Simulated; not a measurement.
**Energy of AlN along a strain of the cell**

System: AlN (Cm, 4 atoms in the cell).
Method: DFT r2SCAN, scalar-relativistic, plane waves, PAW, no spin polarisation.

The 7 runs differ only in the geometry, by a strain of the cell at fixed fractional positions. Against run 4, the strain is εyy = −0.01 η, εyz = η and εzz = −0.01 η. The structure derives from an entry of the Crystallography Open Database.

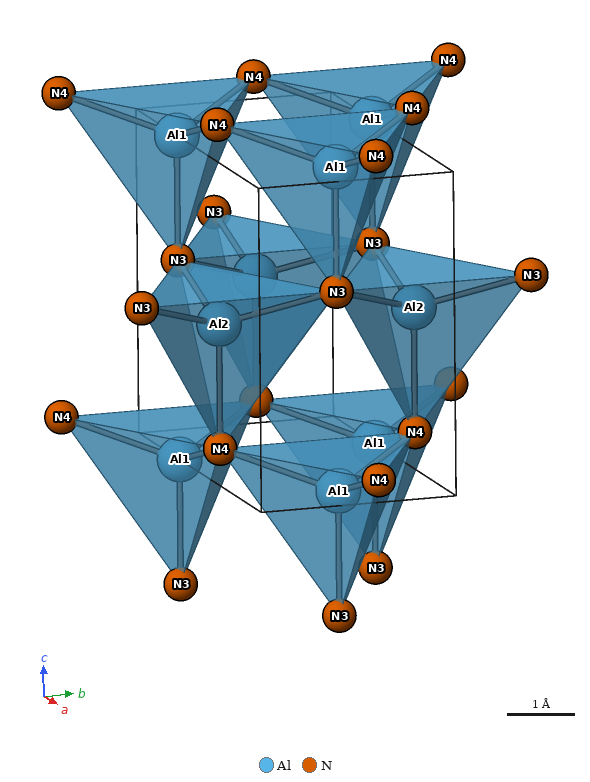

Figure 1. The structure of run 4 (polyhedral view of the cell 2 times as large as that of the calculation, set on its symmetry axes, seen slightly off an axis; polyhedra are completed across the faces of the cell; atoms are numbered from 1 in the order of the input). An atom can appear more than once, as a periodic image.

### Input of run 4
```yaml
crystal:
  lattice:
    - [3.1110021516, 0.0, 0.0]
    - [-1.5555010758, 2.6942068945, 0.0336775862]
    - [0.0, 0.062225, 4.978]
  atoms:
    - { symbol: Al, position: [0.3333333333, 0.6666666667, 0.0] }
    - { symbol: Al, position: [0.6666666667, 0.3333333333, 0.5] }
    - { symbol: "N", position: [0.3333333333, 0.6666666667, 0.385] }
    - { symbol: "N", position: [0.6666666667, 0.3333333333, 0.885] }
basis:
  ecutwfc: 500
kpoints:
  mp_grid: { grid: [12, 12, 6] }
hamiltonian:
  xc: r2scan
scf:
  occupations: { method: gaussian, width: 0.05 }
output:
  forces: true
  stress: true
  eigenvalues: true
```

Command:
```bash
dft run input.yaml --threads 1 --pin off --max-ram 2560MiB --backend cpu --events-out ev --progress --plain --runs-dir out
```

Run 3 differs from it as follows:
```diff
-    - [-1.5555010758, 2.6942068945, 0.0336775862]
-    - [0.0, 0.062225, 4.978]
+    - [-1.5555010758, 2.6942068945, 0.0168387931]
+    - [0.0, 0.0311125, 4.978]
```

### Results, with one run withheld

```tsv
run	strain parameter η (%)	free energy per atom, from the lowest run given (meV)	pressure (GPa)	gap on the mesh (eV)
1	−6.2510	41.86	0.14	4.52
2	−3.7506	8.37	−0.42	4.72
3	−0.6251	?	?	?
4	0.0000	0.00	−0.56	4.78
5	0.6251	3.49	−0.50	4.75
6	1.8753	14.64	−0.31	4.68
7	2.5004	22.31	−0.19	4.63
```

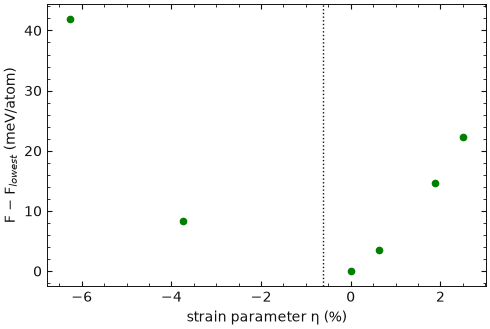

Figure 2. Free energy per atom of the runs given; the dotted line marks run 3.

What should run 3 give?

A cubic polynomial in the coordinate, fitted to the 6 runs given, misses them by under 0.01 meV per atom. With x = η + 0.8335, it reads F = −2.4784 + 1.4879 x + 1.7844 x² − 0.00017548 x³ (meV per atom). At run 3 it gives −2.09 meV per atom, and the run itself gives −2.09. The fit has its minimum at η = −1.2504 %. The gap on the mesh lies between 4.52 eV (run 1) and 4.79 eV (run 3); run 3 has 4.79 eV. These are gaps of this functional on this mesh, which can miss the band edges; they aren't the measured gap.

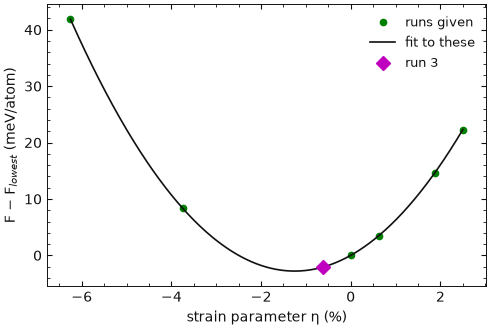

Figure 3. The fit and the withheld run.

### Output, shortened to warnings, some set-up lines, iterations and results (run 3)
```
Basis set: ecut = 500 eV, 1087 PW (Γ), exchange–correlation on 96×96×160 points (64 copies of the dense FFT grid, shifted against one another)
Symmetry: 2 space group operations
k-points: 242 of 864 (time reversal used)
Initial density: superposition of atomic densities (neutral atoms: chi_scale 0, normalization atom), corrected by the library's trained network
[...]
SCF iter   1: F=—  HF=-1856.822584 eV  |F-HF|=—  |Δ(HF+E_count)|=         —  Δρ=6.55e-3  dr2=1.76e-2  dr2_τ=3.12e-1  ethr=1.77e-3  ⟨swp⟩=5.6  Hψ=19251  notcnv=0
SCF iter   2: F=—  HF=-1856.964599 eV  |F-HF|=—  |Δ(HF+E_count)|=   1.42e-1  Δρ=4.51e-3  dr2=3.82e-3  dr2_τ=2.95e-4  ethr=1.10e-4  ⟨swp⟩=2.5  Hψ=7951  notcnv=0
SCF iter   3: F=—  HF=-1856.964275 eV  |F-HF|=—  |Δ(HF+E_count)|=   3.25e-4  Δρ=6.76e-4  dr2=1.41e-4  dr2_τ=5.89e-5  ethr=2.39e-5  ⟨swp⟩=1.1  Hψ=2942  notcnv=0
SCF iter   4: F=—  HF=-1856.964262 eV  |F-HF|=—  |Δ(HF+E_count)|=   1.26e-5  Δρ=1.89e-4  dr2=1.57e-5  dr2_τ=9.17e-7  ethr=8.78e-7  ⟨swp⟩=2.0  Hψ=4560  notcnv=0
SCF iter   5: F=—  HF=-1856.964258 eV  |F-HF|=—  |Δ(HF+E_count)|=   3.88e-6  Δρ=4.52e-5  dr2=1.00e-6  dr2_τ=1.03e-7  ethr=9.79e-8  ⟨swp⟩=2.0  Hψ=4732  notcnv=0
SCF iter   6: F=—  HF=-1856.964258 eV  |F-HF|=—  |Δ(HF+E_count)|=   3.01e-8  Δρ=2.16e-5  dr2=2.31e-7  dr2_τ=4.86e-9  ethr=6.25e-10  ⟨swp⟩=5.1  Hψ=15039  notcnv=0
SCF iter   7: F=-1856.964258 eV  HF=-1856.964258 eV  |F-HF|=2.55e-8  |Δ(HF+E_count)|=   2.01e-8  Δρ=1.00e-5  dr2=4.95e-8  dr2_τ=1.62e-9  ethr=6.25e-10  ⟨swp⟩=4.0  Hψ=9026  …
SCF 1 converged in 7 iterations: F = -1856.964258 eV  dr2 = 4.95e-8
SCF converged after 7 iterations
Free energy (F): -1856.964258 eV
Harris-Foulkes:  -1856.964258 eV  (|F-HF|=2.55e-8)
Internal energy: -1856.964258 eV  (E = F + TS)
E sigma→0 (E₀):  -1856.964258 eV
Fermi energy:    9.362913 eV
--- Per-component energies (eV) ---
  E_band       = 22.795878
  E_kinetic    = 321.123859
  E_local      = -449.181708  (includes V_loc(G=0)·N_el)
  E_nonlocal   = 108.461523
  E_hartree    = 157.501152
  E_xc         = -197.750633
  E_vxc        = -238.395515  (∫ρ·V_xc dr)
  E_paw        = -1204.893952  (= ΣΔE_a)
  E_vpaw       = -47.012541  (= ΣTr[D̂ρ^β])
  E_aug_tail   = 0.000038  (compensation charges beyond the density's cutoff)
  E_vtau       = 12.802928  (kinetic-family band-sum trace: ∫τ·v_τ [+ j·A + Jᵃ·Aᵃ] dr)
  E_ewald      = -592.045192
  E_core_change = -0.179345  (= ΣΔE_core)
  E_smearing   = -0.000000  (= −TS)
  E_closure    = 0.000000  (closes the sum)
  Σ components = -1856.964258   (vs F -1856.964258, Δ=0.00e0)
--- Forces (eV/Å), atoms counted from 1 ---
  atom   1  Al    -0.00000000    -0.06580853     0.19506401
  atom   2  Al     0.00000000    -0.06149012     0.19505167
  atom   3  N      0.00000000     0.06092318    -0.19487655
  atom   4  N      0.00000000     0.06637664    -0.19489883
  max |Σ_I F_I| component: 3.40e-4 eV/Å
--- Stress (GPa, compression-positive) ---
       -0.086407       0.000000      -0.000000
        0.000000      -0.089830      -1.717826
       -0.000000      -1.717811      -1.598000
  P = ⅓ Tr σ = -0.5914 GPa (-5.914 kbar)
```

Time and hardware: 7 timed runs behind this (r2SCAN single point; inputs of 4 atoms) needed 17 to 18 s of wall time each (median 18 s), on one thread of AMD EPYC 7R43 (Zen 3). The hosts were shared, so the times are rough. The program was a development build.
